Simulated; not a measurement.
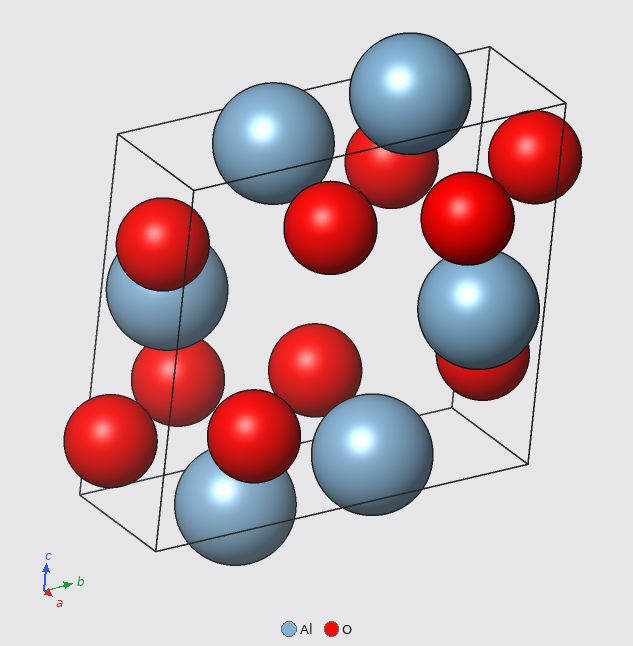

Figure: spheres-only view slightly off an axis. One cell (the run's own, in a reduced setting) is outlined, and atoms on its boundary appear in each equivalent place.

```xyz
10
Lattice="-2.3912 4.1417 0.0000 -4.7824 0.0000 0.0000 -2.3912 1.3806 4.3513" Properties=species:S:1:pos:R:3 pbc="T T T"
Al   -4.7824    2.7611    0.2458
Al   -7.1735    4.1417    1.9299
Al   -4.7824    2.7611    4.1055
Al   -2.3912    1.3806    2.4214
O    -5.7097    4.1417    3.2635
O    -5.5143    1.2678    3.2635
O    -3.1231    2.8739    3.2635
O    -3.8551    1.3806    1.0878
O    -4.0504    4.2544    1.0878
O    -6.4416    2.6483    1.0878
```

Setup: DFT, PAW plane waves, PBEsol; wavefunction cutoff 420 eV, k-points about 0.23 Å⁻¹ apart, Gaussian smearing of 0.063 eV, no spin polarisation.

> What are the atomic charges by Bader's partition?

Al +2.54 e; O -1.70 e.

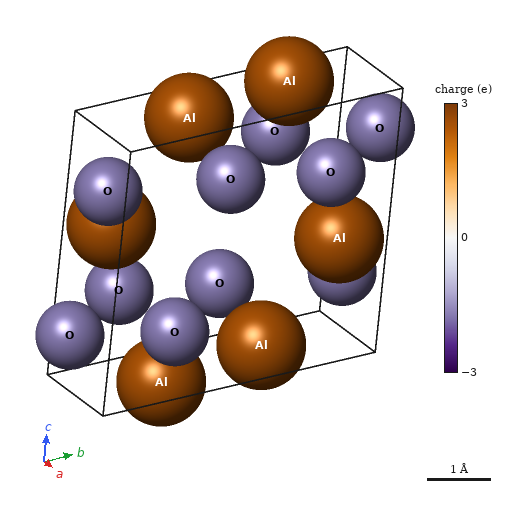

The atoms coloured by those charges.

Where the cell comes from: a structure as deposited in the Crystallography Open Database, scaled to 101.4 % of the listed volume. No relaxation was applied. It was run through an electronic-structure code as a DFT input.

Timing: the run behind this (10 atoms in its input) took 2.4 min (wall time) on one thread (processor not recorded). The program was a development build.
